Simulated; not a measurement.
# B2W (P6/mmm): convergence with wavefunction cutoff

Aim: find how far wavefunction cutoff must go before the results for B2W settle, at r2SCAN. This setting moves, with any that are tied to it; all else stays.

Program: an electronic-structure code. These are calculated values, not measurements. Logs are shortened: lines on timing, memory, paths and dates and some standing lists are left out, and cuts for length are marked.

## (1) The structure

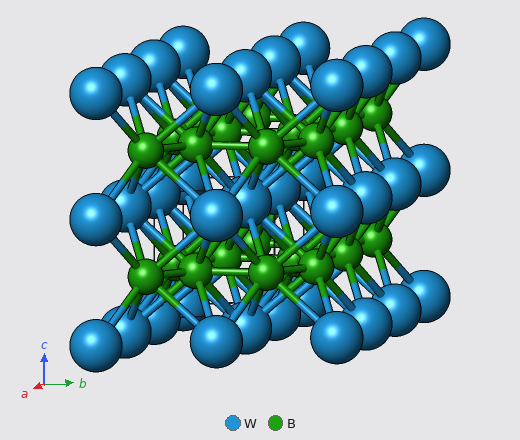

The structure, seen slightly off an axis (tungsten blue, boron green).

## (2) With wavefunction cutoff 200 eV

File input.yaml:

```yaml
crystal:
  lattice:
    - [3.02, 0.0, 0.0]
    - [-1.51, 2.6153967194, 0.0]
    - [0.0, 0.0, 3.05]
  atoms:
    - { symbol: W, position: [0.0, 0.0, 0.0] }
    - { symbol: B, position: [0.6666666667, 0.3333333333, 0.5] }
    - { symbol: B, position: [0.3333333333, 0.6666666667, 0.5] }
hamiltonian:
  xc: r2scan
  pseudopotentials: { kind: paw_fr }
magnetization:
  noncollinear: true
  spin_orbit: true
kpoints:
  mp_grid: { grid: [9, 9, 7] }
scf:
  occupations: { method: methfessel_paxton, width: 0.1 }
output:
  forces: true
  stress: true
  eigenvalues: true
basis:
  ecutwfc: "200 eV"
```

Potentials or basis: built-in PAW.

The run is started by

```sh
$ dft run input.yaml --threads 2 --pin off --max-ram 5632MiB --backend cpu --events-out ev --progress --plain --runs-dir out
```

Standard output:

```text
Warning: basis.ecutwfc = 200 eV is below the records' recommended 500 eV, and the density's cutoff is lower with it unless basis.ecutrho_ratio is high enough to keep the records' density cutoff: compare with a run at a higher cutoff
Warning: RAYON_NUM_THREADS=2 ignored (pool sized by the plan → 2); use --threads N
Engine: dft, aarch64-unknown-linux-gnu
Pseudopotentials: kind: paw_fr
Pseudopotential: W, paw_fr, valence charge 14, recommended cutoff 500 eV (meta_gga), W.paw#standard-fr
Pseudopotential: B, paw_fr, valence charge 3, recommended cutoff 500 eV (meta_gga), B.paw#standard-fr
Functional definition: r2SCAN
  parameter k0 = 0.174
  parameter k1 = 0.065
  parameter a1 = 4.9479
  exchange = r2scan_x(k0 = k0, k1 = k1, a1 = a1)
  correlation = r2scan_c
non-collinear run that drives no moment, with spin-orbit: no starting moment large enough to seed its density (crystal.atoms[].spin), no starting occupations that ask for one, no magnetisation constraint and no magnetic field, so the semilocal B_xc is pinned to zero
Crystal: 3 atoms, lattice volume = 24.090 Å³
Basis set: ecut = 200 eV, 151 PW (Γ), exchange–correlation on 60×60×60 points (64 copies of the dense FFT grid, shifted against one another)
Bands: 28, of which v1, the nominal top of the filled ones, is band 20 counted from 1 (19 counted from 0)
Symmetry: 24 space group operations + 24 with time reversal
Magnetic group: BNS 191.234 (UNI 1464), of the structure as read, at distance tolerance 2.9e-5 Å
k-points: 48 of 567
Projection manifold: j_resolved (fully-relativistic pseudo-atomic orbitals)
Non-local potential: W, projectors of the file, l = 0: 3, l = 1: 4, l = 2: 4, l = 3: 2
Non-local potential: B, projectors of the file, l = 0: 2, l = 1: 4, l = 2: 2
PAW form: soft (Blöchl's): semilocal exchange-correlation on the pseudo side does not see the compensation charge
PAW frozen core: W, regenerated for the run's functional (the file was generated under x = pbe(κ = 0.804, μ = 0.2195149727645171), c = pbe(β = 0.06672455060314922))
PAW frozen core: B, regenerated for the run's functional (the file was generated under x = pbe(κ = 0.804, μ = 0.2195149727645171), c = pbe(β = 0.06672455060314922))
PAW one-centre angular grid: W, 590 points (default); XC on 160 Gauss nodes
PAW one-centre angular grid: B, 302 points (default); XC on 160 Gauss nodes
Initial density: superposition of atomic densities (chi_scale 0.1, normalization cell, long waves kept (reshape's long-wave potential 0.00 eV rms))
Initial wavefunctions: pseudopotential atomic-orbital guess
Functional: x = r2scan, c = r2scan; τ floored in thin density (d = 2e-4 eV/Å³)
SCF iter   1: F=—  HF=-10682.869037 eV  |F-HF|=—  |Δ(HF+E_count)|=         —  Δρ=1.29e-1  dr2=6.42e0  dr2_τ=2.66e-1  dr2_m=0.00e0 (ungated)  ethr=3.10e-3  |M|=0.00e0 ∫|m|=0.00e0 μB  |m|>n=0.0e0 m-floor=0.0e0 τ_xc=0.0e0  β_m=0.30  ⟨swp⟩=5.5  Hψ=3404  notcnv=0  defer=6
preconditioner: auto → none  [insulator: Δε(μ)=0.072 eV  Ē_g=11.814 eV  σ=0.100 eV  W_gap=0.54  n_scr=8 (ndim 8)  ℏωp=26.2 eV  f_vac=0.000  D(μ)=0.98/eV (n_scr^D=8)  ε∞_Penn≈5.9]
SCF iter   2: F=—  HF=-10681.224404 eV  |F-HF|=—  |Δ(HF+E_count)|=    1.64e0  S|Δr|=    0.00e0  Δρ=4.00e-2  dr2=2.28e-1  dr2_τ=3.22e-2  dr2_m=0.00e0 (ungated)  ethr=3.10e-3  |M|=0.00e0 ∫|m|=0.00e0 μB  |m|>n=0.0e0 m-floor=0.0e0 τ_xc=0.0e0  β_m=0.33  ⟨swp⟩=2.9  Hψ=1513  notcnv=0  defer=106
SCF iter   3: F=—  HF=-10681.174457 eV  |F-HF|=—  |Δ(HF+E_count)|=   4.99e-2  S|Δr|=    0.00e0  Δρ=2.22e-2  dr2=3.77e-2  dr2_τ=1.50e-3  dr2_m=0.00e0 (ungated)  ethr=1.14e-3  |M|=0.00e0 ∫|m|=0.00e0 μB  |m|>n=0.0e0 m-floor=0.0e0 τ_xc=0.0e0  β_m=0.60  ⟨swp⟩=2.8  Hψ=1289  notcnv=0  defer=104
SCF iter   4: F=—  HF=-10681.178935 eV  |F-HF|=—  |Δ(HF+E_count)|=   4.48e-3  S|Δr|=    0.00e0  Δρ=2.70e-3  dr2=7.17e-4  dr2_τ=6.40e-5  dr2_m=0.00e0 (ungated)  ethr=1.88e-4  |M|=0.00e0 ∫|m|=0.00e0 μB  |m|>n=0.0e0 m-floor=0.0e0 τ_xc=0.0e0  β_m=0.59  ⟨swp⟩=1.5  Hψ=708  notcnv=0  defer=104
SCF iter   5: F=—  HF=-10681.179068 eV  |F-HF|=—  |Δ(HF+E_count)|=   1.34e-4  S|Δr|=    0.00e0  Δρ=4.78e-4  dr2=2.33e-5  dr2_τ=1.81e-7  dr2_m=0.00e0 (ungated)  ethr=3.59e-6  |M|=0.00e0 ∫|m|=0.00e0 μB  |m|>n=0.0e0 m-floor=0.0e0 τ_xc=0.0e0  β_m=0.79  ⟨swp⟩=2.4  Hψ=1003  notcnv=0  defer=104
SCF iter   6: F=—  HF=-10681.179077 eV  |F-HF|=—  |Δ(HF+E_count)|=   8.35e-6  S|Δr|=    0.00e0  Δρ=7.57e-5  dr2=1.07e-6  dr2_τ=2.94e-8  dr2_m=0.00e0 (ungated)  ethr=1.17e-7  |M|=0.00e0 ∫|m|=0.00e0 μB  |m|>n=0.0e0 m-floor=0.0e0 τ_xc=0.0e0  β_m=0.71  ⟨swp⟩=1.7  Hψ=886  notcnv=0  defer=104
SCF iter   7: F=-10681.179076 eV  HF=-10681.179076 eV  |F-HF|=1.69e-9  |Δ(HF+E_count)|=   2.58e-7  S|Δr|=    0.00e0  Δρ=1.42e-5  dr2=2.01e-8  dr2_τ=3.39e-10  dr2_m=0.00e0 (ungated)  ethr=5.00e-10  |M|=0.00e0 ∫|m|=0.00e0 μB  |m|>n=0.0e0 m-floor=0.0e0 τ_xc=0.0e0  ⟨swp⟩=9.0  Hψ=3085  notcnv=0
SCF 1 converged in 7 iterations: F = -10681.179076 eV  dr2 = 2.01e-8
SCF converged after 7 iterations
Stability not checked: this state was not tested for a lower state beside it, because cold or Methfessel-Paxton smearing, or corrected tetrahedra, fill the levels in a way that the test cannot read (fill_not_monotonic; see scf.lower_state_search)
Magnetization: |M| = 0.0000 μB,  M = (+0.0000, +0.0000, +0.0000) μB
Absolute magnetization: 0.0000 μB (∫|m|)
  site 0: m = (+0.0000, +0.0000, +0.0000) μB, |m| = 0.0000 μB  (R = 0.96 Å)
  site 1: m = (+0.0000, +0.0000, +0.0000) μB, |m| = 0.0000 μB  (R = 0.72 Å)
  site 2: m = (+0.0000, +0.0000, +0.0000) μB, |m| = 0.0000 μB  (R = 0.72 Å)
Free energy (F): -10681.179076 eV
Harris-Foulkes:  -10681.179076 eV  (|F-HF|=1.69e-9)
Internal energy: -10681.178108 eV  (E = F + TS)
E sigma→0 (E₀):  -10681.178834 eV
Entropy (-TS):   -0.000969 eV (-0.323 meV/atom)
Fermi energy:    23.113943 eV
--- Per-component energies (eV) ---
  E_band       = -37.952444
  E_kinetic    = 565.779156
  E_local      = -613.717658  (includes V_loc(G=0)·N_el)
  E_nonlocal   = 12.528869
  E_hartree    = 232.343528
  E_xc         = -317.128058
  E_vxc        = -351.216712  (∫ρ·V_xc dr)
  E_paw        = -8721.626961  (= ΣΔE_a)
  E_vpaw       = -133.940673  (= ΣTr[D̂ρ^β])
  E_aug_tail   = -0.001724  (compensation charges beyond the density's cutoff)
  E_vtau       = 17.928659  (kinetic-family band-sum trace: ∫τ·v_τ [+ j·A + Jᵃ·Aᵃ] dr)
  E_ewald      = -1838.708337
  E_core_change = -0.646924  (= ΣΔE_core)
  E_smearing   = -0.000969  (= −TS)
  E_closure    = 0.000000  (closes the sum)
  Σ components = -10681.179076   (vs F -10681.179076, Δ=0.00e0)
--- Forces (eV/Å), atoms counted from 1 ---
  atom   1  W      0.00000000    -0.00000000     0.00000000
  atom   2  B     -0.00000000     0.00000000     0.00000000
  atom   3  B      0.00000000    -0.00000000    -0.00000000
  max |Σ_I F_I| component: 2.78e-17 eV/Å
--- Stress (GPa, compression-positive) ---
       31.946718      -0.000000      -0.000000
       -0.000000      31.946718      -0.000000
       -0.000000      -0.000000      36.435062
  P = ⅓ Tr σ = 33.4428 GPa (334.428 kbar)
--- Band table (eV; the first three rows and the last of 48) ---
  k-point 0: bands = ["-55.0563", "-55.0563", "-25.1543", "-25.1543", "-15.3592", "-15.3592", "-15.1954", "-15.1954", "5.2292", "5.2292", "16.4340", "16.4340", "16.5712", "16.5712", "16.6586", "16.6586", "19.0757", "19.0757", "23.3538", "23.3538", "23.7060", "23.7060", "26.3664", "26.3664", "26.4363", "26.4363", "26.7680", "26.7680"]
  k-point 1: bands = ["-55.0557", "-55.0557", "-25.2306", "-25.2306", "-15.5400", "-15.5400", "-15.2088", "-15.2088", "5.6522", "5.6522", "15.4924", "15.4924", "16.7402", "16.7402", "16.9686", "16.9686", "19.8628", "19.8628", "21.8445", "21.8445", "22.1165", "22.1165", "25.3528", "25.3528", "25.7824", "25.7824", "26.7684", "26.7684"]
  k-point 2: bands = ["-55.0465", "-55.0465", "-25.2221", "-25.2221", "-15.6631", "-15.6631", "-15.1406", "-15.1406", "6.8662", "6.8662", "13.4623", "13.4623", "17.6596", "17.6596", "17.8983", "17.8983", "20.0769", "20.0769", "20.3858", "20.3858", "21.7211", "21.7211", "23.2318", "23.2318", "23.5857", "23.5857", "26.7601", "26.7601"]
  k-point 47: bands = ["-54.9949", "-54.9949", "-25.3400", "-25.3400", "-15.7688", "-15.7688", "-15.6340", "-15.6340", "10.4278", "10.4278", "10.4935", "10.4935", "14.8670", "14.8670", "16.5349", "16.5349", "16.7718", "16.7718", "24.8351", "24.8351", "27.1299", "27.1299", "27.5529", "27.5529", "27.8556", "27.8556", "28.5813", "28.5813"]
```

Wall time 2.8 s (2 threads of Arm Neoverse V1, shared host); peak memory 0.34 GiB.

Results:

```yaml
Free_energy: -10681.1791 eV
Pressure: 33.4 GPa
Band_gap_on_the_k_mesh: none (metal or under the smearing width)
```

## (3) With wavefunction cutoff 250 eV

input.yaml, as its differences from that of step 2:

```diff
@@ -24,2 +24,2 @@
 basis:
-  ecutwfc: "200 eV"
+  ecutwfc: "250 eV"
```

Potentials or basis: built-in PAW.

The run is started by

```sh
$ dft run input.yaml --threads 2 --pin off --max-ram 5632MiB --backend cpu --events-out ev --progress --plain --runs-dir out
```

Run time: 3.4 s. Hardware: 2 threads of Arm Neoverse V1, shared host; peak memory 0.36 GiB.

What came out:

```yaml
Free_energy: -10685.1420 eV
Pressure: 33.2 GPa
Band_gap_on_the_k_mesh: none (metal or under the smearing width)
```

## (4) With wavefunction cutoff 300 eV

input.yaml, as its differences from that of step 3:

```diff
@@ -24,2 +24,2 @@
 basis:
-  ecutwfc: "250 eV"
+  ecutwfc: "300 eV"
```

The run is started by

```sh
$ dft run input.yaml --threads 2 --pin off --max-ram 5632MiB --backend cpu --events-out ev --progress --plain --runs-dir out
```

It took 4.2 s on 2 threads of Arm Neoverse V1, shared host; peak memory 0.39 GiB.

Results:

```yaml
Free_energy: -10685.8683 eV
Pressure: 32.9 GPa
Band_gap_on_the_k_mesh: none (metal or under the smearing width)
```

## (5) With wavefunction cutoff 350 eV

input.yaml, as its differences from that of step 4:

```diff
@@ -24,2 +24,2 @@
 basis:
-  ecutwfc: "300 eV"
+  ecutwfc: "350 eV"
```

The run is started by

```sh
$ dft run input.yaml --threads 2 --pin off --max-ram 5632MiB --backend cpu --events-out ev --progress --plain --runs-dir out
```

It took 4.6 s on 2 threads of Arm Neoverse V1, shared host; peak memory 0.41 GiB.

Results:

```yaml
Free_energy: -10685.9902 eV
Pressure: 32.5 GPa
Band_gap_on_the_k_mesh: none (metal or under the smearing width)
```

## (6) With wavefunction cutoff 400 eV

input.yaml, as its differences from that of step 5:

```diff
@@ -24,2 +24,2 @@
 basis:
-  ecutwfc: "350 eV"
+  ecutwfc: "400 eV"
```

Potentials or basis: built-in PAW.

The run is started by

```sh
$ dft run input.yaml --threads 2 --pin off --max-ram 5632MiB --backend cpu --events-out ev --progress --plain --runs-dir out
```

Wall time 5.4 s (2 threads of Arm Neoverse V1, shared host); peak memory 0.42 GiB.

The run converged. Its results:

| Quantity | Value |
| --- | --- |
| Free energy | -10686.0153 eV |
| Pressure | 32.3 GPa |
| Band gap on the k mesh | none (metal or under the smearing width) |

## (7) With wavefunction cutoff 450 eV

input.yaml, as its differences from that of step 6:

```diff
@@ -24,2 +24,2 @@
 basis:
-  ecutwfc: "400 eV"
+  ecutwfc: "450 eV"
```

The run is started by

```sh
$ dft run input.yaml --threads 2 --pin off --max-ram 5632MiB --backend cpu --events-out ev --progress --plain --runs-dir out
```

Wall time 7.2 s (2 threads of Arm Neoverse V1, shared host); peak memory 0.46 GiB.

Results (log left out):

* Free energy: -10686.0223 eV
* Pressure: 32.3 GPa
* Band gap on the k mesh: none (metal or under the smearing width)

## (8) With wavefunction cutoff 500 eV

input.yaml, as its differences from that of step 7:

```diff
@@ -24,2 +24,2 @@
 basis:
-  ecutwfc: "450 eV"
+  ecutwfc: "500 eV"
```

The run is started by

```sh
$ dft run input.yaml --threads 2 --pin off --max-ram 5632MiB --backend cpu --events-out ev --progress --plain --runs-dir out
```

Run time: 7.1 s. Hardware: 2 threads of Arm Neoverse V1, shared host; peak memory 0.47 GiB.

Results (log left out):

| Property | Result |
| --- | --- |
| Free energy | -10686.0246 eV |
| Pressure | 32.3 GPa |
| Band gap on the k mesh | none (metal or under the smearing width) |

## (9) With wavefunction cutoff 600 eV

input.yaml, as its differences from that of step 8:

```diff
@@ -24,2 +24,2 @@
 basis:
-  ecutwfc: "500 eV"
+  ecutwfc: "600 eV"
```

Potentials or basis: built-in PAW.

The run is started by

```sh
$ dft run input.yaml --threads 2 --pin off --max-ram 5632MiB --backend cpu --events-out ev --progress --plain --runs-dir out
```

Run time: 11 s. Hardware: 2 threads of Arm Neoverse V1, shared host; peak memory 0.5 GiB.

Results (log left out):

- Free energy: -10686.0269 eV
- Pressure: 32.3 GPa
- Band gap on the k mesh: none (metal or under the smearing width)

## (10) With wavefunction cutoff 800 eV

input.yaml, as its differences from that of step 9:

```diff
@@ -24,2 +24,2 @@
 basis:
-  ecutwfc: "600 eV"
+  ecutwfc: "800 eV"
```

The run is started by

```sh
$ dft run input.yaml --threads 2 --pin off --max-ram 5632MiB --backend cpu --events-out ev --progress --plain --runs-dir out
```

Run time: 16 s. Hardware: 2 threads of Arm Neoverse V1, shared host; peak memory 0.59 GiB.

It converged, with:

* Free energy: -10686.0303 eV
* Pressure: 32.3 GPa
* Band gap on the k mesh: none (metal or under the smearing width)

## (11) Result

```tsv
wavefunction cutoff	energy less the tightest run, at zero smearing (meV/atom)	pressure (GPa)	SCF cycles	CPU time (s)	peak memory (GiB)
200 eV	1617.01	33.44	7	5.2	0.34
250 eV	296.09	33.22	8	6.3	0.36
300 eV	53.99	32.94	8	8	0.39
350 eV	13.35	32.49	8	8.7	0.41
400 eV	4.98	32.30	8	10	0.42
450 eV	2.66	32.29	8	14	0.46
500 eV	1.88	32.30	8	14	0.47
600 eV	1.13	32.31	8	20	0.5
800 eV	0.00	32.29	8	31	0.59
```

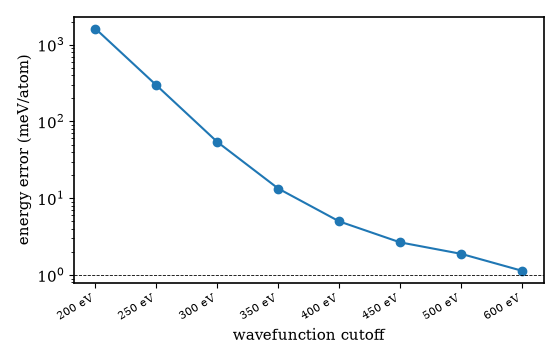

Size of the energy error against the tightest run, which is left out; errors under 0.01 meV/atom are drawn at 0.01, and the dashed line marks 1 meV/atom.

Against the tightest run, the pressure stays within 0.1 GPa from 400 eV on. Not settled before the last step: the energy (to 1 meV/atom). The tightest run that finished is the yardstick and may itself not be fully converged.

Caveats: a pressure of tens of GPa on the cell as given is suspect, and the run, the potentials or the cell itself is likely at fault.
